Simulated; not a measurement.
# Calculations on ZrPt3

Part 1: Relaxation

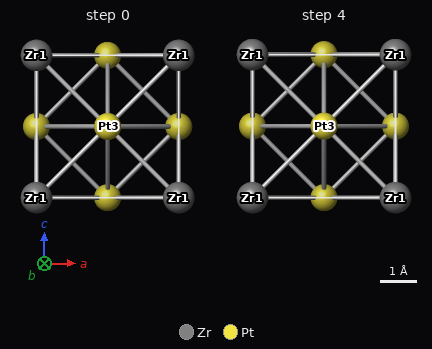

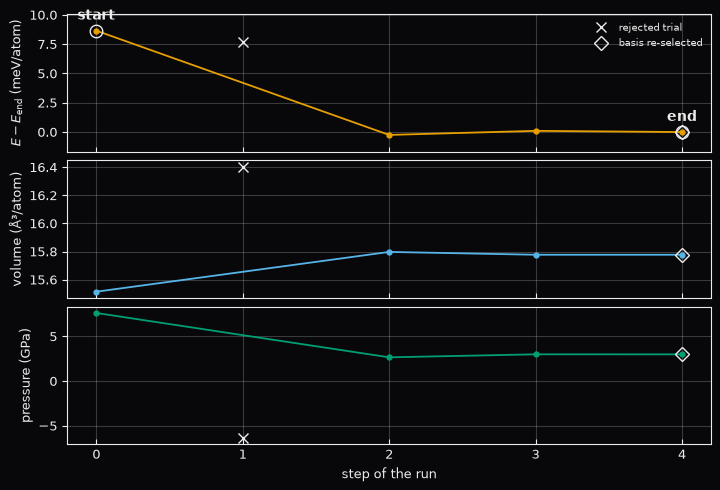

First and last geometry of a relaxation of crystalline ZrPt₃ (set up in Pm-3m), with the history of the run. The picture is a ball-and-stick view of the cell of the calculation, seen along the b axis.

Case: relaxed at 3 GPa.

Theory: DFT PBEsol, scalar-relativistic, plane waves, PAW.

Input
```yaml
crystal:
  lattice:
    - [3.9591036049, 0.0, 0.0]
    - [0.0, 3.9591036049, 0.0]
    - [0.0, 0.0, 3.9591036049]
  atoms:
    - { symbol: Zr, position: [0.0, 0.0, 0.0] }
    - { symbol: Pt, position: [0.0, 0.5, 0.5] }
    - { symbol: Pt, position: [0.5, 0.0, 0.5] }
    - { symbol: Pt, position: [0.5, 0.5, 0.0] }
basis:
  ecutwfc: 420
kpoints:
  mp_grid: { grid: [10, 10, 10] }
hamiltonian:
  xc: pbesol
scf:
  occupations: { method: gaussian, width: 0.1 }
output:
  forces: true
  stress: true
  eigenvalues: true
relax:
  adjacent_minimum: "off"
  f_tol: 0.008
  max_steps: 50
  cell: { stress_tol: 0.08, p_target: 3.0 }
```

Command:
```bash
dft run input.yaml --threads 1 --pin off --max-ram 2560MiB --backend cpu --events-out ev --progress --plain --runs-dir out
```

> Did the run converge, and what did it change?

It converged. The atoms keep their places relative to the cell (all moves are under 0.005 Å). Cell: a = b = c 3.959 → 3.981 Å (+0.6 %). Volume +1.7 %. Among the contacts that change: Zr1–Pt2 2.800 → 2.815 Å, Pt2–Pt3 2.800 → 2.815 Å. The space group stays Pm-3m (No. 221). After 2 accepted moves (4 points after the start) the energy has fallen by 8.7 meV per atom. With the target pressure of 3 GPa, the enthalpy E + pV changes by −3.7 meV per atom. All forces vanish by symmetry, so only the cell relaxes. The pressure goes from 7.62 to 3.00 GPa. The line search rejected the trial step at point 1 of the run, counted from 0. At 1 point the geometry stayed and the basis and grid were re-selected for the new cell (energy shift of 0.1 meV per atom at most each time).

| step | E − E(0), meV/atom | pressure, GPa | volume, Å³/atom | note |
| --- | --- | --- | --- | --- |
| 0 | 0.00 | 7.62 | 15.514 |  |
| 1 | -0.99 | -6.37 | 16.405 | rejected |
| 2 | -8.90 | 2.66 | 15.797 |  |
| 3 | -8.55 | 3.00 | 15.777 |  |
| 4 | -8.66 | 3.00 | 15.777 | same geometry, new basis |

Part 2: Relaxation

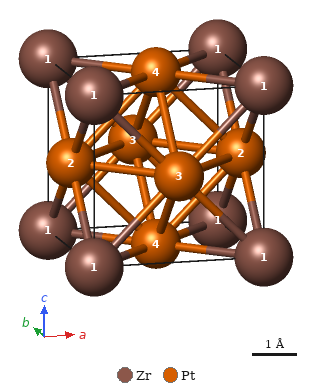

Starting structure of solid ZrPt₃ (set up in Pm-3m). Style: ball-and-stick. Shown: the cell of the calculation, slightly off an axis.

Case: relaxed at -3 GPa.

The calculation used DFT PBEsol, scalar-relativistic, plane waves, PAW.

Input file:
```yaml
crystal:
  lattice:
    - [4.0345123451, 0.0, 0.0]
    - [0.0, 4.0345123451, 0.0]
    - [0.0, 0.0, 4.0345123451]
  atoms:
    - { symbol: Zr, position: [0.0, 0.0, 0.0] }
    - { symbol: Pt, position: [0.0, 0.5, 0.5] }
    - { symbol: Pt, position: [0.5, 0.0, 0.5] }
    - { symbol: Pt, position: [0.5, 0.5, 0.0] }
basis:
  ecutwfc: 420
kpoints:
  mp_grid: { grid: [10, 10, 10] }
hamiltonian:
  xc: pbesol
scf:
  occupations: { method: gaussian, width: 0.1 }
output:
  forces: true
  stress: true
  eigenvalues: true
relax:
  adjacent_minimum: "off"
  f_tol: 0.008
  max_steps: 50
  cell: { stress_tol: 0.08, p_target: -3.0 }
```

Launched with:
```bash
dft run input.yaml --threads 1 --pin off --max-ram 2560MiB --backend cpu --events-out ev --progress --plain --runs-dir out
```

Question: Where does the relaxation end?

Answer: No atom moves by more than 0.005 Å relative to the cell. Cell: a = b = c 4.035 → 4.013 Å (−0.5 %). Volume −1.6 %. Among the contacts that change: Zr1–Pt2 2.853 → 2.838 Å, Pt2–Pt3 2.853 → 2.838 Å. The space group stays Pm-3m (No. 221). After 2 accepted moves (4 points after the start) the energy has fallen by 30.9 meV per cell of the calculation. With the target pressure of -3 GPa, the enthalpy E + pV changes by −11.6 meV per cell of the calculation. All forces vanish by symmetry, so only the cell relaxes. The pressure goes from −6.56 to −2.99 GPa. The line search rejected the trial step at point 1 of the run, counted from 0. The SCF was repeated once at an unchanged geometry on a basis and grid sized afresh for the cell, which shifted the energy by 0.4 meV per cell of the calculation at most.

Part 3: Series

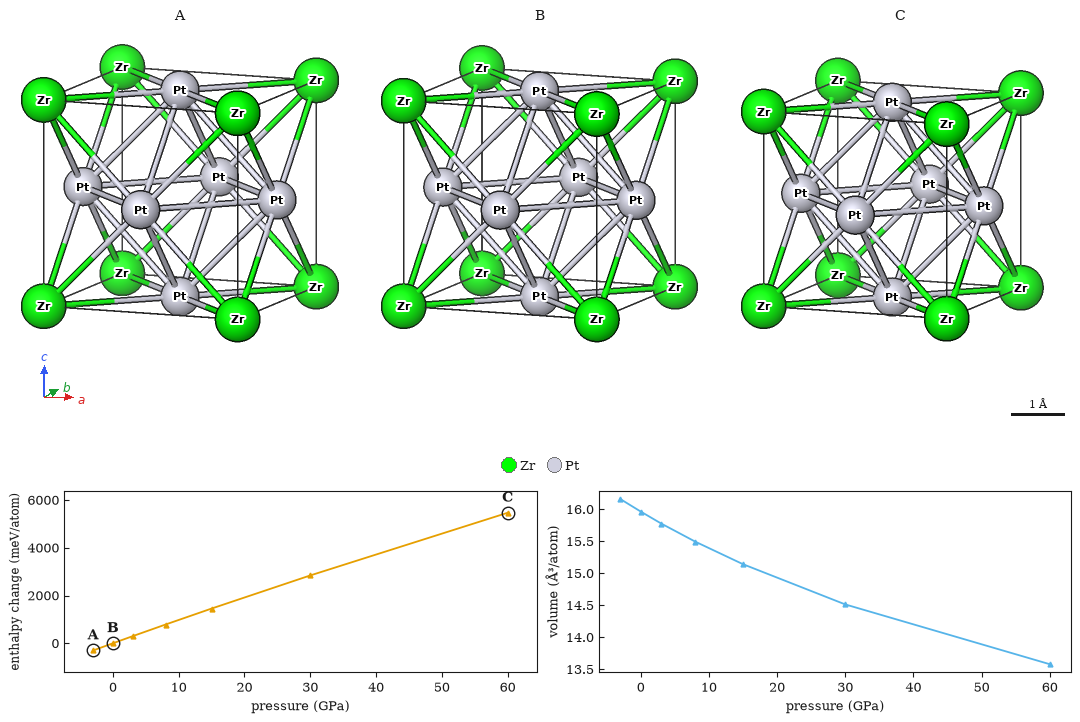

Members of a series of calculations on crystalline ZrPt₃ (set up in Pm-3m), marked on the first curve. The picture is a ball-and-stick view of the cell of the calculation, seen slightly off an axis.

Theory: DFT PBEsol, scalar-relativistic, plane waves, PAW. (plane-wave cutoff 420 eV; occupations gaussian; smearing width 0.1 eV; no spin polarisation) The k-mesh is chosen for each cell (10×10×10, 12×12×12).

**Describe the series.**

The structure is relaxed at several pressures. A (pressure −3.0 GPa): enthalpy change −301 meV/atom, volume 16.16 Å³ per atom. B (pressure 0.0 GPa): enthalpy change 0.0 meV/atom, volume 15.96 Å³ per atom. C (pressure 60.0 GPa): enthalpy change 5466 meV/atom, volume 13.58 Å³ per atom. The rest compares A with C. The volume changes by −16.0 %, with a = b = c 4.013 → 3.787 Å (−5.6 %). Near-neighbour distances before and after: Pt–Zr 2.838 → 2.678 Å, Pt–Pt 2.838 → 2.678 Å.

Cost: 7 of the runs behind this (inputs of 4 atoms) took 26 to 39 s of wall time each (median 35 s), on one thread of Arm Neoverse V1 or Arm Neoverse V2. Of these: PBEsol cell relaxation, 35 s. The hosts were shared, so the times are rough. The program was a development build.
